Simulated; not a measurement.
System: TaSi$_{2}$.

```
CELL_PARAMETERS angstrom
4.61740 0.00000 0.00000
-2.30870 3.99879 0.00000
0.00000 0.00000 6.40314
ATOMIC_POSITIONS crystal
Ta 0.00000 0.50000 0.33333
Ta 0.50000 0.50000 0.66667
Ta 0.50000 0.00000 0.00000
Si 0.31904 0.15952 0.33333
Si 0.15952 0.84048 0.66667
Si 0.84048 0.68096 0.00000
Si 0.68096 0.84048 0.33333
Si 0.84048 0.15952 0.66667
Si 0.15952 0.31904 0.00000
```

Space group P6₄22; computed pressure about 20 GPa in this cell.

Method: Kohn-Sham DFT of a periodic cell, PBEsol, built-in PAW.

**What will maps of the valence pseudo-density and electron localisation function show?**

Ta–Si (2.53 Å): ρ at the midpoint is about 0.44 e/Å³; the ELF peaks at about 0.70 in the valence shell of Si, 0.9 Å from its nucleus, and is about 0.40 at the midpoint.

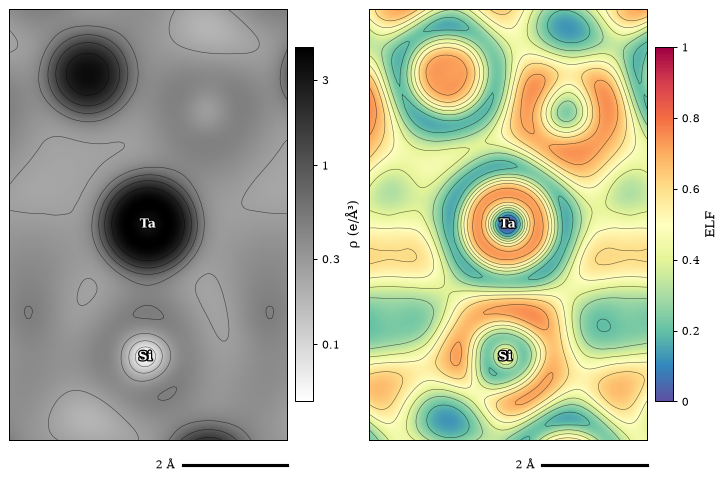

Computed valence pseudo-density and electron localisation function on the (101) plane of the conventional cell, in this order. Atoms just off the plane (Ta, 0.6 Å away and Si, 0.5 Å away) can leave unmarked features too.

In a PAW calculation such maps are meaningful between the atoms, not at the nuclei.

Cost: the PBEsol cell relaxation behind this (9 atoms in its input) took 10 s (wall time) on 4 threads of Arm Neoverse V2, with a peak memory of 0.45 GiB. Command: `dft run input.yaml --threads 4 --pin off --max-ram 11264MiB --backend cpu --events-out ev --progress --plain --runs-dir out`. The host was shared with other jobs. The program was a development build.
